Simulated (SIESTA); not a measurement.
## Energy of PbTe along an even scaling of the cell

System: PbTe (2 atoms in the cell).
Method: Kohn-Sham DFT of a periodic cell, LDA, PseudoDojo 0.4 standard, converted to PSML, no spin polarisation (SIESTA 5.4.2).

The 7 runs differ only in the geometry, by an even scaling of the cell at fixed fractional positions. The structure derives from an entry of the Crystallography Open Database.

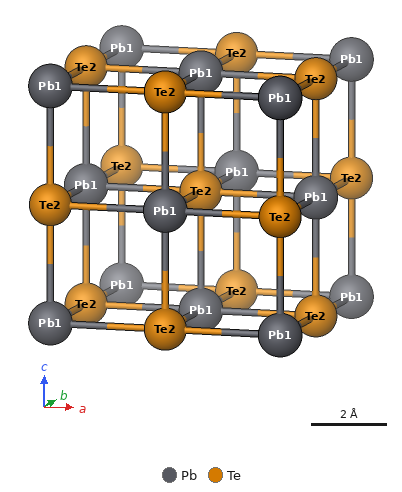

Figure 1. The structure of run 4 (ball-and-stick view of the cell 4 times as large as that of the calculation, set on its symmetry axes, seen slightly off an axis; atoms are numbered from 1 in the order of the input). An atom can appear more than once, as a periodic image.

**Input of run 4**
```
SystemName                      TePb
SystemLabel                     TePb
NumberOfSpecies                 2
NumberOfAtoms                   2
%block ChemicalSpeciesLabel
  1  82 Pb
  2  52 Te
%endblock ChemicalSpeciesLabel

LatticeConstant                 1.0 Ang
%block LatticeVectors
     0.0000000000     3.2310000000     3.2310000000
     3.2310000000     0.0000000000     3.2310000000
     3.2310000000     3.2310000000     0.0000000000
%endblock LatticeVectors
AtomicCoordinatesFormat         Fractional
%block AtomicCoordinatesAndAtomicSpecies
     0.0000000000     0.0000000000     0.0000000000  1  Pb
     0.5000000000     0.5000000000     0.5000000000  2  Te
%endblock AtomicCoordinatesAndAtomicSpecies

%block kgrid.MonkhorstPack
    7   0   0  0.0
    0   7   0  0.0
    0   0   7  0.0
%endblock kgrid.MonkhorstPack
XC.Functional                   LDA
XC.Authors                      PW92
PAO.BasisSize                   DZP
PAO.EnergyShift                 0.003 Ry
Mesh.Cutoff                     500 Ry
OccupationFunction              FD
ElectronicTemperature           0.05 eV
MaxSCFIterations                120
SCF.MustConverge                false
SCF.Mixer.Method                Pulay
SCF.Mixer.Weight                0.25
SCF.Mixer.History               8
SCF.DM.Tolerance                5.0e-05
SCF.H.Tolerance                 1.0e-03 eV
WriteForces                     true
Charge.Mulliken                 end
%block PAO.Basis
  Pb 4
  n=6 0 2
    6.142 0.000
  n=6 1 2
    8.773 0.000
  n=5 2 2
    4.164 0.000
  n=6 2 1
    8.773
  Te 4
  n=5 0 2
    5.613 0.000
  n=5 1 2
    7.253 0.000
  n=4 2 2
    3.260 0.000
  n=5 2 1
    7.253
%endblock PAO.Basis
```

Command:
```bash
siesta < TePb.fdf > TePb.out 2>&1
```

Run 5 differs from it as follows:
```diff
-     0.0000000000     3.2310000000     3.2310000000
-     3.2310000000     0.0000000000     3.2310000000
-     3.2310000000     3.2310000000     0.0000000000
+     0.0000000000     3.2523979746     3.2523979746
+     3.2523979746     0.0000000000     3.2523979746
+     3.2523979746     3.2523979746     0.0000000000
```

**Results, with one run withheld**

| run | volume per atom (Å³) | free energy per atom, from the lowest run given (meV) | pressure (GPa) | gap on the mesh (eV) |
| --- | --- | --- | --- | --- |
| 1 | 31.706 | 5.90 | 1.85 | 0.91 |
| 2 | 32.380 | 0.62 | 0.68 | 0.94 |
| 3 | 33.055 | 0.00 | −0.35 | 0.97 |
| 4 | 33.730 | 3.52 | −1.27 | 1.00 |
| 5 | 34.404 | ? | ? | ? |
| 6 | 35.079 | 20.93 | −2.79 | 1.05 |
| 7 | 35.753 | 34.00 | −3.40 | 1.07 |

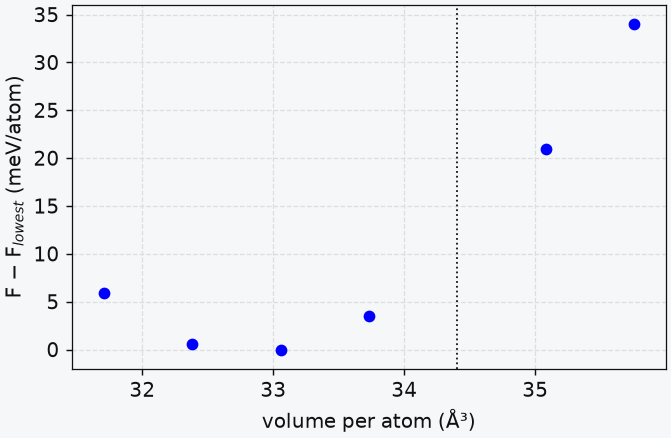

Figure 2. Free energy per atom of the runs given; the dotted line marks run 5.

Estimate the energy of run 5 from the others.

A cubic polynomial in V^(−2/3) (the Birch–Murnaghan form), fitted to the 6 runs given, misses them by at most 0.01 meV per atom. With x = V^(−2/3) − 0.09610 Å⁻², it reads F = 2.3201 − 3501.6 x + 1.1688e+06 x² + 7.8714e+06 x³ (meV per atom). At run 5 it gives 10.63 meV per atom, and the run itself gives 10.59. The slope of the fit gives a pressure −dF/dV of −2.08 GPa there, and the run prints −2.08 GPa. The fit has its minimum at 32.808 Å³ per atom, where V d²F/dV² gives 49.7 GPa: the bulk modulus at this level, since symmetry fixes the shape and the positions. The gap on the mesh goes, without turning, from 0.91 eV in run 1 to 1.07 eV in run 7; run 5 has 1.03 eV. These are gaps of this functional on this mesh, which can miss the band edges; they aren't the measured gap.

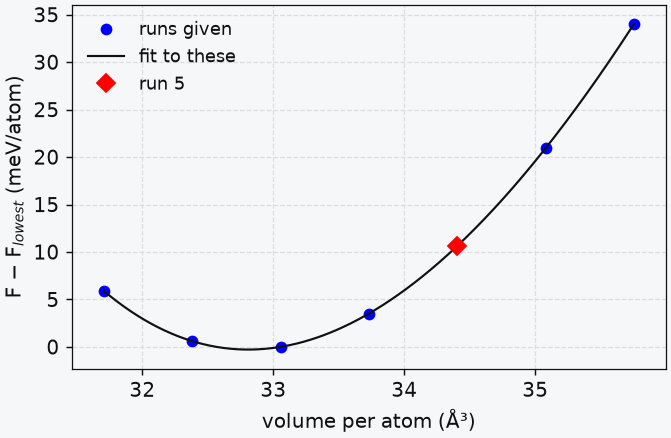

Figure 3. The fit and the withheld run.

**Some lines of the output (run 5)**
```
[...]
outcell: Cell volume (Ang**3)        :     68.8083
stepf: Fermi-Dirac step function
siesta: Etot    =     -4758.947937
siesta: FreeEng =     -4758.947938
        iscf     Eharris(eV)        E_KS(eV)     FreeEng(eV)     dDmax    Ef(eV) dHmax(eV)
siesta: E_KS(eV) =            -4759.1190
siesta: E_KS - E_eggbox =     -4759.1190
siesta: Etot    =     -4759.119015
siesta: FreeEng =     -4759.119017
siesta:         Fermi =      -4.433274
siesta: Cell volume =         68.808334 Ang**3
    Orbital volume contribution        =           2.416917 eV
```

Notes: Points of doubt noted for this run: mulliken charges of long orbitals. Spin–orbit coupling is left out, which matters for Pb. With a small basis of atomic orbitals these values can differ much from converged plane-wave results.

Cost: 7 timed runs behind this (LDA single point; inputs of 2 atoms) needed 30 to 42 s of wall time each (median 33 s), on one thread of Intel Xeon Platinum 8488C (Sapphire Rapids). The hosts were shared with other jobs.
